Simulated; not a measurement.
Here is a crystal structure:

```
Zn Ni
1.0
     2.75418    0.00000    0.00000
     0.00000    2.75418    0.00000
     0.00000    0.00000    3.21400
Zn Ni
1 1
Direct
  0.50000 0.50000 0.50000
  0.00000 0.00000 0.00000
```

Question: Interpret the file: composition, symmetry and coordination.

Answer: Its composition is ZnNi. It is primitive tetragonal, space group P4/mmm (No. 123). It has 2 atoms to the cell (1 Zn, 1 Ni). Every Zn atom has eight Ni and four Zn (2.52 Å to Ni, 2.75 Å to Zn) as neighbours. Ni is coordinated by eight Zn and four Ni (2.52 Å to Zn, 2.75 Å to Ni). The bonds build a three-dimensional framework.

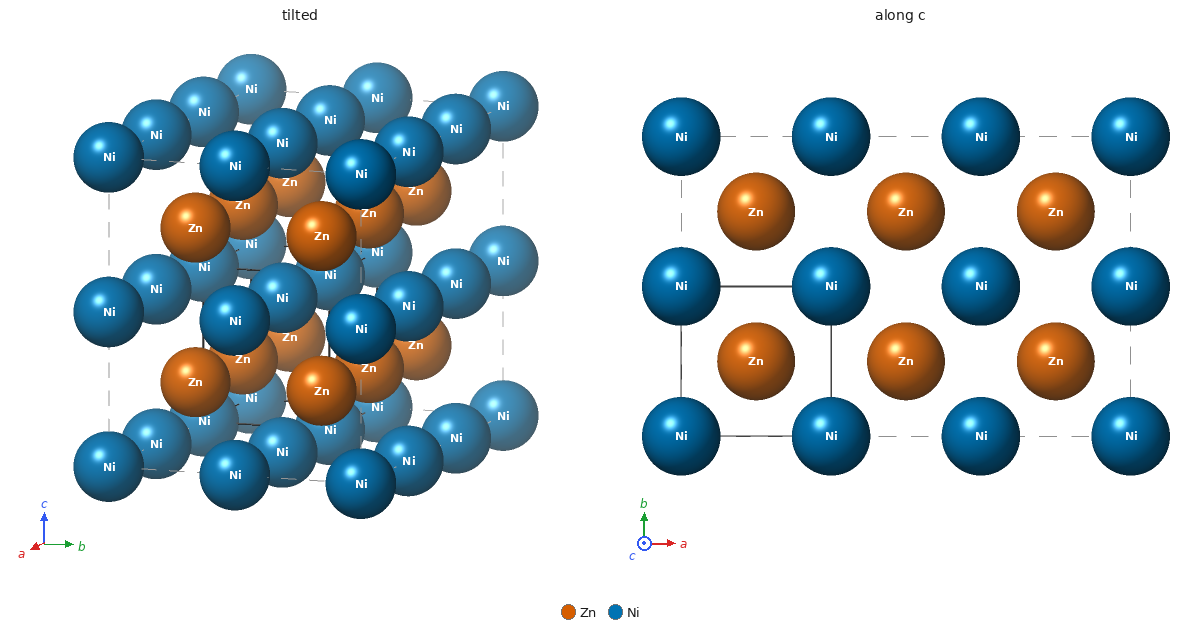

Shown here is a spheres-only view of the crystal, taken slightly off an axis and along the c axis. Solid lines give the conventional unit cell, repeated here 3×2×2 times. Colours: zinc orange, nickel blue.

Origin of the cell: a structure as deposited in the Crystallography Open Database. Earlier steps of the study may have refined or changed the cell and positions. A calculation with the program used it as input.

At this level of theory the cell isn't at rest (stretched, at -8 GPa), so its distances can differ from those at equilibrium, the more so the softer the solid.

Time and hardware: the run behind this (4 atoms in its input) needed 40 s of wall time on 2 threads of Arm Neoverse V2, with a peak memory of 0.61 GiB. The command was `dft run input.yaml --threads 2 --pin off --max-ram 6144MiB --backend cpu --events-out ev --progress --plain --runs-dir out`. The host was shared, and the program was a development build.
